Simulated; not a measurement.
System: TiAl₃, space group I4/mmm (No. 139).

Starting cell:
```
CELL_PARAMETERS angstrom
-1.90777 1.90777 4.27700
1.90777 -1.90777 4.27700
1.90777 1.90777 -4.27700
ATOMIC_POSITIONS crystal
Ti 0.00000 0.00000 0.00000
Al 0.50000 0.50000 0.00000
Al 0.75000 0.25000 0.50000
Al 0.25000 0.75000 0.50000
```

Computed with an electronic-structure code: all atoms of one element of a crystal moved along a line, all else fixed, by plane-wave density functional theory with PAW datasets, free energies less that of the undisturbed cell; scalar-relativistic. Level: PBEsol, no spin polarisation.

wave cutoff 420 eV; k mesh 18×18×18; occupations Gaussian; smearing width 0.15 eV; k shift (0, 0, 0) (mesh steps); start relaxed; moved element Al; direction (0.7071, 0.7071, 0) (Cartesian unit vector).

What does the calculation give for the energy change and force along the direction (sum over moved atoms) against displacement? The displacement takes the values −0.500, −0.250, 0.000, 0.375 Å.

The energy rises on both sides of the starting structure, which is therefore the lowest of these points. The energy change is 1.45 eV/cell at displacement −0.500 Å and 0.77 eV/cell at 0.375 Å; the lowest computed point is at displacement 0.000 Å (0.00 eV/cell). The force along the direction (sum over moved atoms) falls from 6.5 eV/Å at displacement −0.500 Å to −4.4 eV/Å at 0.375 Å, and changes sign near 0.00 Å.

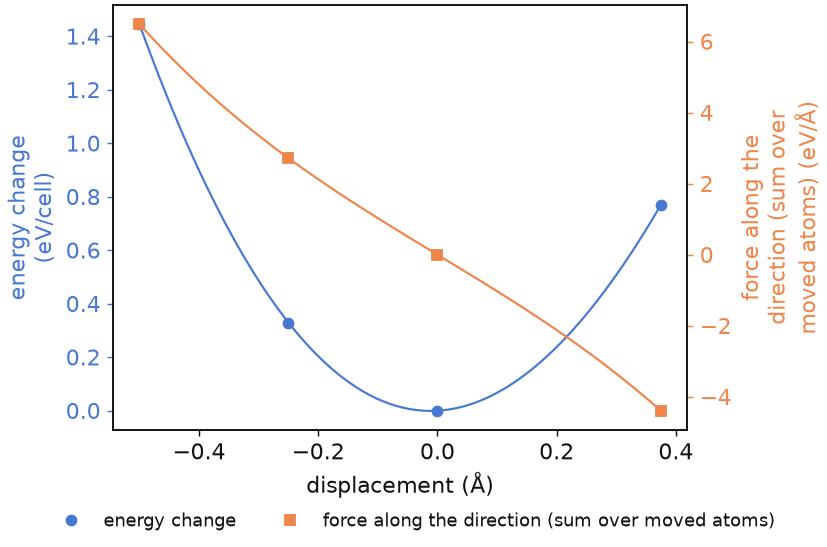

Run times: 4 of the runs behind this (PBEsol single point; inputs of 4 atoms) took 14 to 46 s of wall time each, on one thread of Intel Xeon 6975P-C (Granite Rapids). Launch command: `dft run input.yaml --threads 1 --pin off --max-ram 2560MiB --backend cpu --events-out ev --progress --plain --runs-dir out`. The hosts were shared, so the times are rough. The program was a development build.
